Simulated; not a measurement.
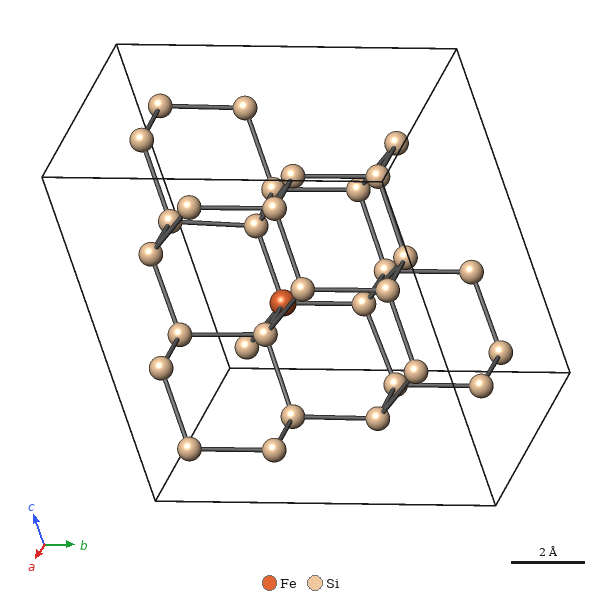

Crystal structure, ball-and-stick style, seen from a general direction. One supercell is framed, with atoms on its boundary repeated. The host is Si, in a cell of 32 sites, and the cell is neutral.

> Describe the defect.

Iron on a silicon site (a substitutional impurity). It is bonded to four Si in a tetrahedral arrangement at about 2.2 Å.

Setup: DFT PBEsol, scalar-relativistic, plane waves, PAW; plane-wave cutoff 420 eV, Brillouin-zone sampling on a 3×3×3 mesh, Gaussian smearing of 0.02 eV, collinear spins.

> Is a magnetic moment found?

No net moment in this solution.

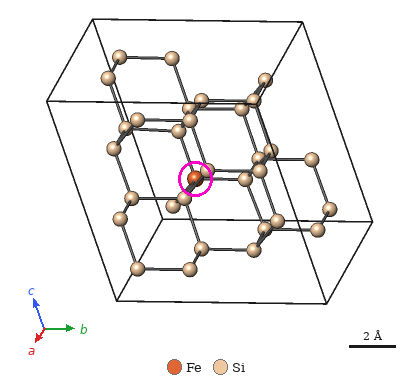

The same cell with a ring at the defect's site.

The atoms were relaxed in the host's cell with DFT PBEsol, scalar-relativistic, plane waves, PAW.

Cost: a run of the PBEsol relaxation behind this (32 atoms in its input) took 1.8 min (wall time) on 4 threads of Arm Neoverse V2, with a peak memory of 1.8 GiB. The machine was shared, so the time is rough. The program was a development build.
